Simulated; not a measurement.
The coordinates of a crystal:

```cif
data_structure
_symmetry_space_group_name_H-M 'P 1'
_symmetry_Int_Tables_number 1
_cell_length_a 4.1244
_cell_length_b 4.1244
_cell_length_c 5.6629
_cell_angle_alpha 90.000
_cell_angle_beta 90.000
_cell_angle_gamma 90.000
_cell_volume 96.33
loop_
_atom_site_label
_atom_site_type_symbol
_atom_site_fract_x
_atom_site_fract_y
_atom_site_fract_z
_atom_site_occupancy
Be1 Be 0.00000 0.00000 0.00000 1
Te1 Te 0.00000 0.50000 0.25000 1
Be2 Be 0.50000 0.50000 0.50000 1
Te2 Te 0.50000 0.00000 0.75000 1
```

Question: Characterise the structure given above.

Answer: The structure is one of BeTe. The structure has I-4m2 (No. 119) symmetry and a body-centred tetragonal lattice. Cell content 2 Be, 2 Te; Z = 2. The polyhedra are BeTe4 tetrahedra; they share corners. Each Be atom has four Te in a tetrahedral arrangement at 2.50 Å around it. Te bonds to four Be in a tetrahedral arrangement at 2.50 Å. The bonds build a three-dimensional framework.

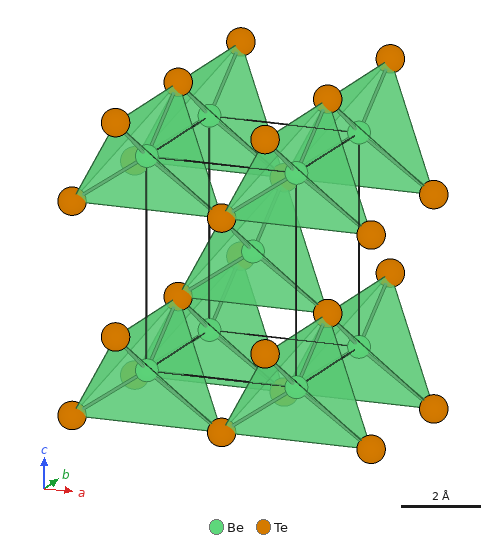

Polyhedral representation of a periodic structure, projected slightly off an axis. The lines enclose the conventional unit cell; boundary atoms appear with their images. A few atoms beyond the faces are included. Colours: beryllium green, tellurium orange.

The cell started as a structure listed in the Materials Project. The cell was then strained or its atoms displaced on purpose. A calculation with the program used it as input.

The run behind this (2 atoms in its input) needed 10 s on one thread (processor not recorded). The command was `dft run input.yaml --threads 1 --pin off --max-ram 2048MiB --backend cpu --events-out ev --progress --plain --runs-dir out`. The program was a development build.
